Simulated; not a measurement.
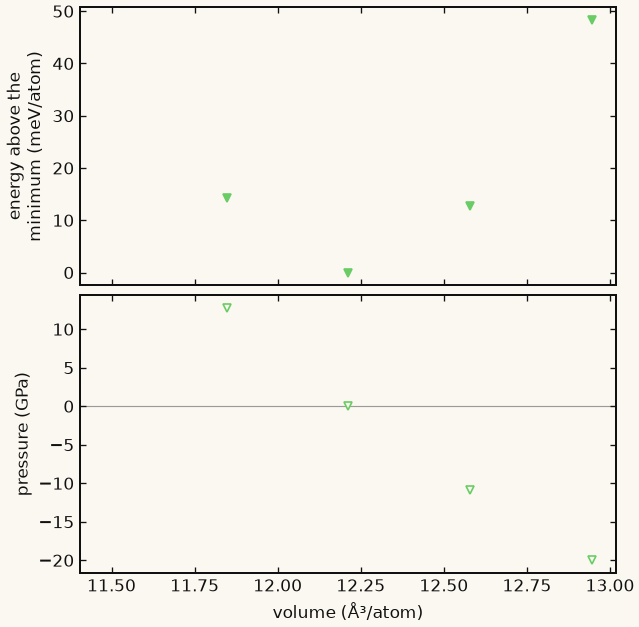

The figure shows the energy above the minimum and pressure against volume for Re₃B, space group Cmcm (No. 63).

Cell as given: a = 4.881 Å, b = 4.881 Å, c = 7.272 Å, α = 90.00°, β = 90.00°, γ = 145.67°; 8 atoms.

Method: third-order Birch-Murnaghan fit to density functional energies at scaled volumes of the given relaxed cell, shape and atoms relaxed at each volume (as far as symmetry leaves them free); energies count from the fitted minimum; plane waves with PAW datasets, Γ-centred k mesh. Level: PBEsol, no spin polarisation.

| setting | value |
| --- | --- |
| wave cutoff | 420 eV |
| k mesh | 12×12×6 |
| occupations | Gaussian |
| smearing width | 0.1 eV |

The point at volume 11.479 Å³/atom is left out of the plot. What does the calculation give there?

| volume (Å³/atom) | energy above the minimum (meV/atom) | pressure (GPa) |
| --- | --- | --- |
| 11.479 | 60.2 | 27.84 |

Wall times with 8 atoms in the input, where recorded: PBEsol fixed-volume relaxation (4 runs), 97 s to 2.3 min each; PBEsol cell relaxation, 2.8 min. They ran on 2 threads of Arm Neoverse V2. The times give a sense of scale, and aren't a controlled comparison. The hosts were shared, and the program was a development build.
